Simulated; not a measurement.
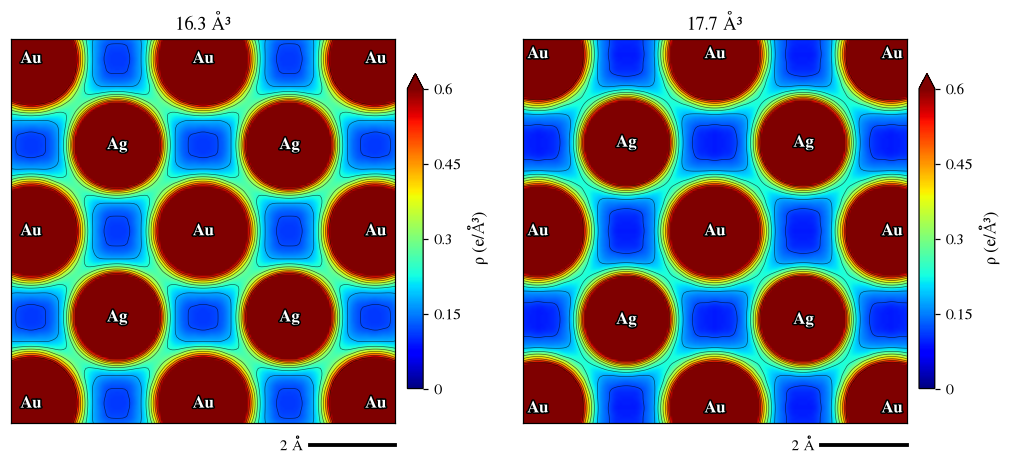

Ag3Au. The valence charge density (pseudo) of cells scaled evenly to different volumes (given per atom above each panel), on the (100) plane of each (indices in the axes of the cell below), at one length scale and on one colour scale.

A structure from a database of computed crystals, not necessarily the ambient phase.

Level of theory: Kohn-Sham DFT of a periodic cell, PBE, built-in PAW.

In a PAW calculation such maps are meaningful between the atoms, not at the nuclei.

The largest cell:

```xyz
4
Lattice="4.1383 0.0000 0.0000 0.0000 4.1383 0.0000 0.0000 0.0000 4.1383" Properties=species:S:1:pos:R:3 pbc="T T T"
Au    0.0000    0.0000    0.0000
Ag    2.0692    2.0692    0.0000
Ag    0.0000    2.0692    2.0692
Ag    2.0692    0.0000    2.0692
```

| volume (Å³/atom) | Ag–Au contact in the plane (Å) | ρ at its midpoint (e/Å³) | pressure (GPa) | 
| --- | --- | --- | --- |
| 16.33 | 2.848 | 0.273 | 11.5 | 
| 17.02 | 2.887 | ? | ? | 
| 17.72 | 2.926 | 0.236 | 0.6 | 

Q: Estimate the missing row, and compare with the calculation.

A: Over the known rows ln ρ falls by 1.87 per Å of Ag–Au distance (the line through the two), which gives 0.254 e/Å³ at 2.887 Å; the calculation gives 0.254 e/Å³. For the pressure, a straight line in volume between the neighbouring rows gives 6.1 GPa; the calculation gives 5.3, lower because pressure rises ever faster on compression.

Run times: 3 timed runs behind this (PBE single point; inputs of 4 atoms) needed 1.6 to 1.7 s of wall time each, on 2 threads of AMD EPYC 7B13 (Zen 3). Launch command: `dft run input.yaml --threads 2 --pin off --max-ram 5120MiB --backend cpu --events-out ev --progress --plain --runs-dir out`. The hosts were shared, so the times are rough. The program was a development build.
